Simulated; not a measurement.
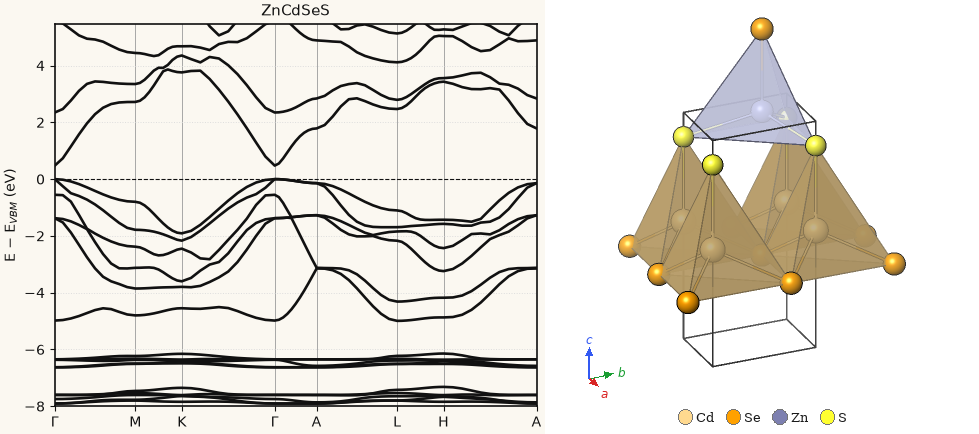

Band structure, beside the structure. Energies are counted from the top of the valence band. The path runs straight from each named point to the next.

System: ZnCdSeS, space group P3m1 (No. 156), 4 atoms in the cell.

Space group P3m1 (No. 156). a = 4.108 Å, b = 4.108 Å, c = 6.828 Å, α = 90.00°, β = 90.00°, γ = 120.00°
```json
{"atom": "Cd", "site": "1a", "symmetry": "3m.", "x": "0.0000", "y": "0.0000", "z": "0.5170"}
{"atom": "Se", "site": "1b", "symmetry": "3m.", "x": "0.3333", "y": "0.6667", "z": "0.3536"}
{"atom": "Zn", "site": "1b", "symmetry": "3m.", "x": "0.3333", "y": "0.6667", "z": "0.9895"}
{"atom": "S", "site": "1a", "symmetry": "3m.", "x": "0.0000", "y": "0.0000", "z": "0.8920"}
```

Computed with an electronic-structure code: PBEsol, all-electron LAPW, no spin polarisation, no spin-orbit coupling, 8×8×4 k mesh.

Q: Metal, semiconductor or insulator, and what is the gap?

A: A semiconductor. The gap along this path is 0.48 eV and direct: both edges lie at Γ.

Q: What are the direct gaps at L, H and A?

A: The direct gaps are 3.57 eV at L, 4.86 eV at H and 1.93 eV at A.

Q: How much do the top valence band and the lowest conduction band disperse along the path?

A: The top valence band spans 1.9 eV and the lowest conduction band 3.4 eV.

Q: How many bands meet at the valence-band top?

A: Two bands meet at the valence-band top at Γ: it is doubly degenerate (spin aside).

Spin-orbit coupling is left out, which matters for Se. LDA, GGA and most meta-GGA functionals understate gaps. The cell is at −3 GPa in this functional. The cell comes from a database of computed structures, and whether it is the stable form of this composition wasn't checked.

Timing: the PBEsol band structure behind this (4 atoms in its input) took 4.4 min of wall time on 2 threads of Intel Xeon at 2.5 GHz (Skylake/Cascade Lake), with a peak memory of 0.55 GiB. Launch command: `dft run input.yaml --threads 2 --pin off --max-ram 6144MiB --backend cpu --events-out ev --progress --plain --runs-dir out`. The host was shared with other jobs. The program was a development build.
